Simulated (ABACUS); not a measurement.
## Geometry relaxation, with input and output: W (part 3 of 3)

The same run, continued: W (Im-3m, 1 atom in the cell); Kohn-Sham DFT of a periodic cell, PBE, PseudoDojo NC SR 0.4.1 PBE standard, no spin polarisation (ABACUS 3.10.1); cutoff 1360.57 eV, 11×11×11 k-mesh, fermi-dirac of 0.05 eV. The structure derives from an entry of the Crystallography Open Database.

Geometry of the input (Å; fractional positions):
```
-1.5823  1.5823  1.5823
1.5823  -1.5823  1.5823
1.5823  1.5823  -1.5823
W  0.0000  0.0000  0.0000
```

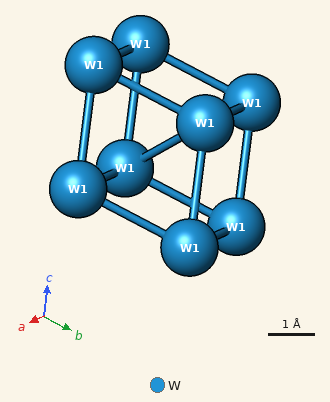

Fig. 1: The geometry at step 3 of the log (ball-and-stick view of the cell of the calculation, seen slightly off an axis; atoms are numbered from 1 in the order of the input).

Output, continued:
```
 Lattice vectors: (Cartesian coordinate: in unit of a_0)
            -1.594660           +1.594660           +1.594660
            +1.594660           -1.594660           +1.594660
            +1.594660           +1.594660           -1.594660
 Reciprocal vectors: (Cartesian coordinate: in unit of 2 pi/a_0)
            +0.000000           +0.313547           +0.313547
            +0.313547           +0.000000           +0.313547
            +0.313547           +0.313547           +0.000000

 -------------------------------------------
 STEP OF RELAXATION : 4
 -------------------------------------------

[... set-up of the moved cell ...]

 LCAO ALGORITHM --------------- ION=   4  ELEC=   1--------------------------------

 Density error is 0.004223248043
----------------------------------------------------------
     Energy           Rydberg                 eV
----------------------------------------------------------
 E_KohnSham     -151.7008336587      -2063.9957291088
 E_Harris       -151.7994662027      -2065.3376937150
 E_Fermi        1.6172571362         22.0039121836
----------------------------------------------------------

[... 4 further cycles ...]
 LCAO ALGORITHM --------------- ION=   4  ELEC=   6--------------------------------

 Density error is 0.000000069359
----------------------------------------------------------
     Energy           Rydberg                 eV
----------------------------------------------------------
 E_KohnSham     -151.7008921818      -2063.9965253565
 E_KS(sigma->0) -151.7006607819      -2063.9933769992
 E_Harris       -151.7008932437      -2063.9965398042
 E_band         -6.6779700299        -90.8584434797
 E_one_elec     -16.5601655284       -225.3126110097
 E_Hartree      16.3357770161        222.2596486766
 E_xc           -33.1257969638       -450.6995894993
 E_Ewald        -118.3502439059      -1610.2376768094
 E_entropy(-TS) -0.0004627998        -0.0062967147
 E_descf        0.0000000000         0.0000000000
 E_exx          0.0000000000         0.0000000000
 E_Fermi        1.6146414154         21.9683234757
----------------------------------------------------------

 charge density convergence is achieved
 final etot is -2063.99652535652 eV
 EFERMI = 21.96832347568 eV

 STATE ENERGY(eV) AND OCCUPATIONS    NSPIN == 1
[... levels at 56 further k points ...]

 correction force for each atom along direction 1 is -0.000000
 correction force for each atom along direction 2 is 0.000000
 correction force for each atom along direction 3 is -0.000000
------------------------------------------------------------------------------------------
 TOTAL-FORCE (eV/Angstrom)
------------------------------------------------------------------------------------------
                        W1         0.0000000000         0.0000000000         0.0000000000
------------------------------------------------------------------------------------------

----------------------------------------------------------------
 TOTAL-STRESS (KBAR)
----------------------------------------------------------------
        -2.2891920916         0.0000000000         0.0000000000
         0.0000000000        -2.2891920916         0.0000000000
        -0.0000000000         0.0000000000        -2.2891920916
----------------------------------------------------------------
 TOTAL-PRESSURE: -2.289192 KBAR

 Largest gradient in force is 0.000000 eV/A.
 Threshold is 0.020000 eV/A.

 Largest gradient in stress is 2.289192 kbar.
 Threshold is 0.200000 kbar.

 Relaxation is not converged yet!
DIRECT COORDINATES
    atom                   x                   y                   z     mag                  vx                  vy                  vz
taud_W1            0.0000000000        0.0000000000        0.0000000000  0.0000        0.0000000000        0.0000000000        0.0000000000

                          Volume (Bohr^3) = 109.140249
                             Volume (A^3) = 16.172897

 Lattice vectors: (Cartesian coordinate: in unit of a_0)
            -1.593099           +1.593099           +1.593099
            +1.593099           -1.593099           +1.593099
            +1.593099           +1.593099           -1.593099
 Reciprocal vectors: (Cartesian coordinate: in unit of 2 pi/a_0)
            +0.000000           +0.313854           +0.313854
            +0.313854           +0.000000           +0.313854
            +0.313854           +0.313854           +0.000000

 -------------------------------------------
 STEP OF RELAXATION : 5
 -------------------------------------------

[... set-up of the moved cell ...]

 LCAO ALGORITHM --------------- ION=   5  ELEC=   1--------------------------------

 Density error is 0.000178872601
----------------------------------------------------------
     Energy           Rydberg                 eV
----------------------------------------------------------
 E_KohnSham     -151.7008872606      -2063.9964583998
 E_Harris       -151.6968245618      -2063.9411825468
 E_Fermi        1.6200223276         22.0415345425
----------------------------------------------------------

[... 3 further cycles ...]
 LCAO ALGORITHM --------------- ION=   5  ELEC=   5--------------------------------

 Density error is 0.000000009015
----------------------------------------------------------
     Energy           Rydberg                 eV
----------------------------------------------------------
 E_KohnSham     -151.7008873583      -2063.9964597294
 E_KS(sigma->0) -151.7006548088      -2063.9932957307
 E_Harris       -151.7008873324      -2063.9964593772
 E_band         -6.6039099465        -89.8508043512
 E_one_elec     -16.3994204823       -223.1255624577
 E_Hartree      16.2952789777        221.7086445964
 E_xc           -33.1301126630       -450.7583075985
 E_Ewald        -118.4661680916      -1611.8149062721
 E_entropy(-TS) -0.0004650991        -0.0063279974
 E_descf        0.0000000000         0.0000000000
 E_exx          0.0000000000         0.0000000000
 E_Fermi        1.6201299423         22.0429987160
----------------------------------------------------------

 charge density convergence is achieved
 final etot is -2063.99645972936 eV
 EFERMI = 22.04299871597 eV

 STATE ENERGY(eV) AND OCCUPATIONS    NSPIN == 1
[... levels at 56 further k points ...]

 correction force for each atom along direction 1 is -0.000000
 correction force for each atom along direction 2 is -0.000000
 correction force for each atom along direction 3 is 0.000000
------------------------------------------------------------------------------------------
 TOTAL-FORCE (eV/Angstrom)
------------------------------------------------------------------------------------------
                        W1         0.0000000000         0.0000000000         0.0000000000
------------------------------------------------------------------------------------------

----------------------------------------------------------------
 TOTAL-STRESS (KBAR)
----------------------------------------------------------------
         6.5607671407        -0.0000000000         0.0000000000
        -0.0000000000         6.5607671407        -0.0000000000
         0.0000000000        -0.0000000000         6.5607671407
----------------------------------------------------------------
 TOTAL-PRESSURE: 6.560767 KBAR

 Largest gradient in force is 0.000000 eV/A.
 Threshold is 0.020000 eV/A.

 Largest gradient in stress is 6.560767 kbar.
 Threshold is 0.200000 kbar.

 Relaxation is not converged yet!
DIRECT COORDINATES
    atom                   x                   y                   z     mag                  vx                  vy                  vz
taud_W1            0.0000000000        0.0000000000        0.0000000000  0.0000        0.0000000000        0.0000000000        0.0000000000

                          Volume (Bohr^3) = 109.377993
                             Volume (A^3) = 16.208127

 Lattice vectors: (Cartesian coordinate: in unit of a_0)
            -1.594255           +1.594255           +1.594255
            +1.594255           -1.594255           +1.594255
            +1.594255           +1.594255           -1.594255
 Reciprocal vectors: (Cartesian coordinate: in unit of 2 pi/a_0)
            +0.000000           +0.313626           +0.313626
            +0.313626           +0.000000           +0.313626
            +0.313626           +0.313626           +0.000000

 -------------------------------------------
 STEP OF RELAXATION : 6
 -------------------------------------------

[... set-up of the moved cell ...]

 LCAO ALGORITHM --------------- ION=   6  ELEC=   1--------------------------------

 Density error is 0.000311364882
----------------------------------------------------------
     Energy           Rydberg                 eV
----------------------------------------------------------
 E_KohnSham     -151.7008925017      -2063.9965297085
 E_Harris       -151.7079716627      -2064.0928466351
 E_Fermi        1.6162503051         21.9902135430
----------------------------------------------------------

[... 3 further cycles ...]
 LCAO ALGORITHM --------------- ION=   6  ELEC=   5--------------------------------

 Density error is 0.000000015566
----------------------------------------------------------
     Energy           Rydberg                 eV
----------------------------------------------------------
 E_KohnSham     -151.7008927968      -2063.9965337233
 E_KS(sigma->0) -151.7006610920      -2063.9933812181
 E_Harris       -151.7008928735      -2063.9965347674
 E_band         -6.6587970255        -90.5975813720
 E_one_elec     -16.5185192319       -224.7459840763
 E_Hartree      16.3252768604        222.1167867291
 E_xc           -33.1269138059       -450.7147849147
 E_Ewald        -118.3802732099      -1610.6462464510
 E_entropy(-TS) -0.0004634096        -0.0063050104
 E_descf        0.0000000000         0.0000000000
 E_exx          0.0000000000         0.0000000000
 E_Fermi        1.6160620371         21.9876520265
----------------------------------------------------------

 charge density convergence is achieved
 final etot is -2063.99653372325 eV
 EFERMI = 21.98765202652 eV

 STATE ENERGY(eV) AND OCCUPATIONS    NSPIN == 1
 1/56 kpoint (Cartesian) = 0.00000 0.00000 0.00000 (464 pws)
       1     -52.257069       0.001503
       2     -15.844262       0.001503
       3     -15.844262       0.001503
       4     -15.844262       0.001503
       5      12.478223       0.001503
       6      20.795350       0.001503
       7      20.795350       0.001503
       8      20.795350       0.001503
       9      24.207244       0.000000
      10      24.207244       0.000000
      11      36.504501       0.000000

 2/56 kpoint (Cartesian) = 0.02851 -0.02851 0.00000 (452 pws)
       1     -52.247525       0.018032
       2     -15.946039       0.018032
       3     -15.876242       0.018032
       4     -15.844696       0.018032
       5      12.862620       0.018032
       6      20.566444       0.018032
       7      20.733509       0.018032
       8      21.169660       0.018032
       9      23.880420       0.000000
      10      24.215768       0.000000
      11      36.822346       0.000000

 3/56 kpoint (Cartesian) = 0.05702 -0.05702 0.00000 (453 pws)
       1     -52.221851       0.018032
       2     -16.212538       0.018032
       3     -15.961094       0.018032
       4     -15.845857       0.018032
       5      13.895922       0.018032
       6      20.007335       0.018032
       7      20.434031       0.018032
       8      22.258413       0.000080
       9      23.510039       0.000000
      10      24.271144       0.000000
      11      37.213694       0.000000

 4/56 kpoint (Cartesian) = 0.08553 -0.08553 0.00000 (449 pws)
       1     -52.188074       0.018032
       2     -16.548328       0.018032
       3     -16.070264       0.018032
       4     -15.847424       0.018032
       5      15.134366       0.018032
       6      19.368586       0.018032
       7      20.178467       0.018032
       8      23.677905       0.000000
       9      23.949014       0.000000
      10      24.443038       0.000000
      11      36.305880       0.000000

 5/56 kpoint (Cartesian) = 0.11405 -0.11405 0.00000 (444 pws)
       1     -52.156883       0.018032
       2     -16.844946       0.018032
       3     -16.168706       0.018032
       4     -15.849019       0.018032
       5      15.801879       0.018032
       6      18.848944       0.018032
       7      20.898005       0.018032
       8      24.061502       0.000000
       9      24.741323       0.000000
      10      25.979550       0.000000
      11      34.684857       0.000000

 6/56 kpoint (Cartesian) = 0.14256 -0.14256 0.00000 (444 pws)
       1     -52.138278       0.018032
       2     -17.016249       0.018032
       3     -16.226374       0.018032
       4     -15.850038       0.018032
       5      15.862899       0.018032
       6      18.562759       0.018032
       7      22.291788       0.000041
       8      24.141254       0.000000
       9      24.993690       0.000000
      10      27.658469       0.000000
      11      33.003146       0.000000

[... levels at 50 further k points ...]

 correction force for each atom along direction 1 is -0.000000
 correction force for each atom along direction 2 is -0.000000
 correction force for each atom along direction 3 is 0.000000
------------------------------------------------------------------------------------------
 TOTAL-FORCE (eV/Angstrom)
------------------------------------------------------------------------------------------
                        W1         0.0000000000         0.0000000000         0.0000000000
------------------------------------------------------------------------------------------

----------------------------------------------------------------
 TOTAL-STRESS (KBAR)
----------------------------------------------------------------
        -0.0053357551        -0.0000000000        -0.0000000000
         0.0000000000        -0.0053357551         0.0000000000
         0.0000000000         0.0000000000        -0.0053357551
----------------------------------------------------------------
 TOTAL-PRESSURE: -0.005336 KBAR

 Largest gradient in force is 0.000000 eV/A.
 Threshold is 0.020000 eV/A.

 Largest gradient in stress is 0.005336 kbar.
 Threshold is 0.200000 kbar.

 Relaxation is converged!

 --------------------------------------------
 !FINAL_ETOT_IS -2063.9965337232538332 eV
 --------------------------------------------
```

File mulliken.txt:
```
 5
CALCULATE THE MULLIkEN ANALYSIS FOR EACH ATOM
 Total charge:	14
Decomposed Mulliken populations
0                              Zeta of W              Spin 1
s                                      0              2.0016
s                                      1              0.9478
s                                      2             -0.0122
s                                      3             -0.0024
SUM OVER M+Zeta                                       2.9348

pz                                     0              1.9764
px                                     0              1.9911
py                                     0              1.9771
SUM OVER M                                            5.9446
pz                                     1              0.2412
px                                     1              0.4860
py                                     1              0.3466
SUM OVER M                                            1.0738
pz                                     2              0.0058
px                                     2              0.0139
py                                     2              0.0102
SUM OVER M                                            0.0299
SUM OVER M+Zeta                                       7.0483

dz^2                                   0              0.7142
dxz                                    0              0.9923
dyz                                    0              0.8699
dx^2-y^2                               0              0.5877
dxy                                    0              0.9021
SUM OVER M                                            4.0662
dz^2                                   1             -0.0356
dxz                                    1             -0.0441
dyz                                    1             -0.0350
dx^2-y^2                               1             -0.0337
dxy                                    1             -0.0524
SUM OVER M                                           -0.2007
dz^2                                   2             -0.0035
dxz                                    2             -0.0081
dyz                                    2             -0.0056
dx^2-y^2                               2             -0.0074
dxy                                    2             -0.0068
SUM OVER M                                           -0.0315
SUM OVER M+Zeta                                       3.8340

fz^3                                   0              0.0245
fxz^2                                  0              0.0408
fyz^2                                  0              0.0250
fzx^2-zy^2                             0              0.0199
fxyz                                   0              0.0175
fx^3-3*xy^2                            0              0.0344
f3yx^2-y^3                             0              0.0210
SUM OVER M                                            0.1830
SUM OVER M+Zeta                                       0.1830

SUM OVER M+Zeta+L                                    14.0000

Total Charge on atom:                  W             14.0000
```

Trajectory as extended XYZ (Å, eV, eV/Å), 6 frames, from step=0 to step=5:
```
1
Lattice="-1.5823 1.5823 1.5823 1.5823 -1.5823 1.5823 1.5823 1.5823 -1.5823" Properties=species:S:1:pos:R:3:forces:R:3 step=0 energy=-2063.98871 pressure_GPa=7.08
W     0.0000    0.0000    0.0000    0.0000   0.0000   0.0000
1
Lattice="-1.6378 1.6378 1.6378 1.6378 -1.6378 1.6378 1.6378 1.6378 -1.6378" Properties=species:S:1:pos:R:3:forces:R:3 step=1 energy=-2063.90219 pressure_GPa=-20.70
W     0.0000    0.0000    0.0000    0.0000   0.0000   0.0000
1
Lattice="-1.5947 1.5947 1.5947 1.5947 -1.5947 1.5947 1.5947 1.5947 -1.5947" Properties=species:S:1:pos:R:3:forces:R:3 step=2 energy=-2063.99653 pressure_GPa=-0.23
W     0.0000    0.0000    0.0000    0.0000   0.0000   0.0000
1
Lattice="-1.5947 1.5947 1.5947 1.5947 -1.5947 1.5947 1.5947 1.5947 -1.5947" Properties=species:S:1:pos:R:3:forces:R:3 step=3 energy=-2063.99653 pressure_GPa=-0.23
W     0.0000    0.0000    0.0000    0.0000   0.0000   0.0000
1
Lattice="-1.5931 1.5931 1.5931 1.5931 -1.5931 1.5931 1.5931 1.5931 -1.5931" Properties=species:S:1:pos:R:3:forces:R:3 step=4 energy=-2063.99646 pressure_GPa=0.66
W     0.0000    0.0000    0.0000    0.0000   0.0000   0.0000
1
Lattice="-1.5943 1.5943 1.5943 1.5943 -1.5943 1.5943 1.5943 1.5943 -1.5943" Properties=species:S:1:pos:R:3:forces:R:3 step=5 energy=-2063.99653 pressure_GPa=-0.00
W     0.0000    0.0000    0.0000    0.0000   0.0000   0.0000
```

The command was `OMP_NUM_THREADS=1 mpirun -np 4 abacus > log`.
